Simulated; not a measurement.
This input was run:

```
crystal:
  lattice:
    - [3.710025557, 2.9e-09, 0.0]
    - [-1.855012781, 3.2129763796, 0.0]
    - [0.0, 0.0, 6.8796935606]
  atoms:
    - { symbol: Hf, position: [0.6666666667, 0.3333333333, 0.9885235695] }
    - { symbol: Se, position: [0.0, 0.0, 0.2252293842] }
    - { symbol: S, position: [0.3333333333, 0.6666666667, 0.7862470364] }
basis:
  ecutwfc: 420
kpoints:
  mp_grid: { grid: [12, 12, 4] }
  band_path:
    path:
      - [[0.0, 0.0, 0.0], [0.5, 0.0, 0.0], [0.33333333, 0.33333333, 0.0], [0.0, 0.0, 0.0], [0.0, 0.0, 0.5], [0.5, 0.0, 0.5], [0.33333333, 0.33333333, 0.5], [0.0, 0.0, 0.5]]
      - [[0.5, 0.0, 0.5], [0.5, 0.0, 0.0]]
      - [[0.33333333, 0.33333333, 0.5], [0.33333333, 0.33333333, 0.0]]
    npoints: 14
hamiltonian:
  xc: pbe
scf:
  occupations: { method: gaussian, width: 0.02 }
  n_extra_bands: 7
output:
  forces: true
  stress: true
  eigenvalues: true
  populations: true
  dos: { projected: true, de: 0.02, nscf_kmesh: { grid: [18, 18, 6] } }
  bader: true
  write_density: true
  write_potential: true
  elf: true
  volumetric_format: npy
```

Run as:
```bash
dft run input.yaml --threads 1 --pin off --max-ram 2560MiB --backend cpu --events-out ev --progress --plain --runs-dir out
```

What does the calculation give for the electronic structure? The path is Γ–M–K–Γ–A–L–H–A|L–M|H–K.

The material is gapped. The gap along this path is 0.77 eV and indirect, from the valence-band top at Γ to the conduction-band bottom at L; the smallest direct gap is 1.62 eV, at Γ. Two bands meet at the valence-band top at Γ: it is doubly degenerate (spin aside). The top valence band spans 2.1 eV and the lowest conduction band 1.6 eV. The direct gaps are 1.62 eV at Γ, 4.34 eV at H and 2.03 eV at M.

Spin-orbit coupling is left out, which matters for Hf.

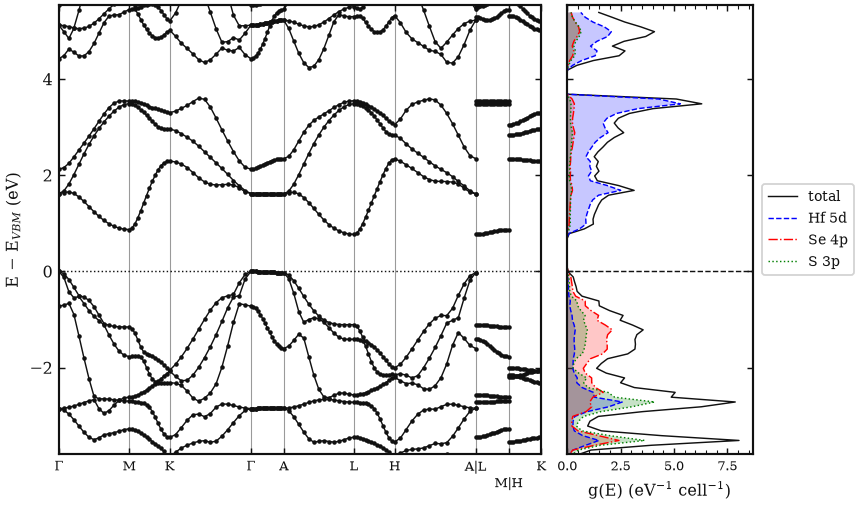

Band structure and density of states. Energies are counted from the top of the valence band. The partial curves are projected on Löwdin-orthogonalised atomic shells.

Timing: the PBE single point behind this (3 atoms in its input) needed 50 s on one thread of Intel Xeon Platinum 8488C (Sapphire Rapids), with a peak memory of 0.64 GiB. The host was shared, and the program was a development build.
